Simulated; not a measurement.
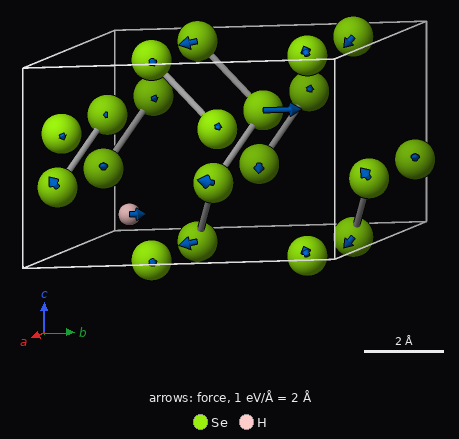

Starting geometry of crystalline HSe12 (set up in C2) (coarse preliminary run) with the computed forces as blue arrows. Style: ball-and-stick. Shown: the cell of the calculation, slightly off an axis.

Case: 1 H put on empty site 1 of 4 host cells, relaxed.

Level of theory: DFT PBE+D3(BJ), scalar-relativistic, plane waves, PAW.

Input
```yaml
crystal:
  lattice:
    - [8.1324821752, 0.0, 0.0]
    - [-4.0662410876, 7.0429361596, 0.0]
    - [0.0, 0.0, 5.127476294]
  atoms:
    - { symbol: Se, position: [0.1237834607, 0.0, 0.3333333333] }
    - { symbol: Se, position: [0.1237834607, 0.5, 0.3333333333] }
    - { symbol: Se, position: [0.6237834607, 0.0, 0.3333333333] }
    - { symbol: Se, position: [0.6237834607, 0.5, 0.3333333333] }
    - { symbol: Se, position: [0.5, 0.1237834607, 0.6666666667] }
    - { symbol: Se, position: [0.5, 0.6237834607, 0.6666666667] }
    - { symbol: Se, position: [0.0, 0.1237834607, 0.6666666667] }
    - { symbol: Se, position: [0.0, 0.6237834607, 0.6666666667] }
    - { symbol: Se, position: [0.3762165393, 0.3762165393, 0.0] }
    - { symbol: Se, position: [0.3762165393, 0.8762165393, 0.0] }
    - { symbol: Se, position: [0.8762165393, 0.3762165393, 0.0] }
    - { symbol: Se, position: [0.8762165393, 0.8762165393, 0.0] }
    - { symbol: H, position: [0.5, 0.1944444444, 0.1666666667] }
basis:
  ecutwfc: 420
kpoints:
  mp_grid: { grid: [3, 3, 4] }
hamiltonian:
  xc: pbe
  dispersion: d3bj
scf:
  occupations: { method: gaussian, width: 0.1 }
output:
  forces: true
  stress: true
  eigenvalues: true
relax:
  adjacent_minimum: "off"
  f_tol: 0.0325
  max_steps: 70
  cell: { stress_tol: 0.24 }
```

Run as
```bash
dft run input.yaml --threads 2 --pin off --max-ram 5120MiB --backend cpu --events-out ev --progress --plain --runs-dir out
```

Q: What follows when this structure is relaxed?

A: It isn't relaxed: the largest force vector, on Se6, is 0.51 eV/Å. The final displacements follow the starting forces only in part (cosine between the two patterns 0.47). The energy falls by 21.6 meV per atom in 8 accepted moves (11 points after the start). Largest force component: 0.45 eV/Å at the start, 0.011 eV/Å at the end. Pressure: 0.41 GPa at the start and 0.03 GPa at the end. The line search rejected the trial steps at points 1, 6 of the run, counted from 0. At 1 point the geometry stayed and the basis and grid were re-selected for the new cell (energy shift of less than 0.05 meV per atom at most each time). The atom that moves furthest relative to the cell is H13 (0.69 Å along +b). By element the largest moves are H 0.69 Å, Se 0.15 Å. The volume changes by +1.7 %, with a 8.132 → 8.070 Å (−0.8 %), b 8.132 → 8.347 Å (+2.6 %), c 5.127 → 5.180 Å (+1.0 %), β 90.0° → 89.5°, γ 120.0° → 121.1°. Near-neighbour distances that change, for instance: Se4–H13 2.327 → 1.812 Å, Se4–Se6 2.442 → 2.518 Å, Se4–Se9 2.442 → 2.513 Å, Se2–Se8 2.442 → 2.480 Å. New near contacts form: Se4–H13 (2.33 → 1.81 Å), Se9–H13 (2.33 → 1.81 Å). Bond angles that change, for instance: Se4–Se6–Se9 103.6° → 96.9°. The space group stays C2 (No. 5). Cost: 12 min on 2 threads of Arm Neoverse N1, on a shared host, peak memory 0.96 GiB.
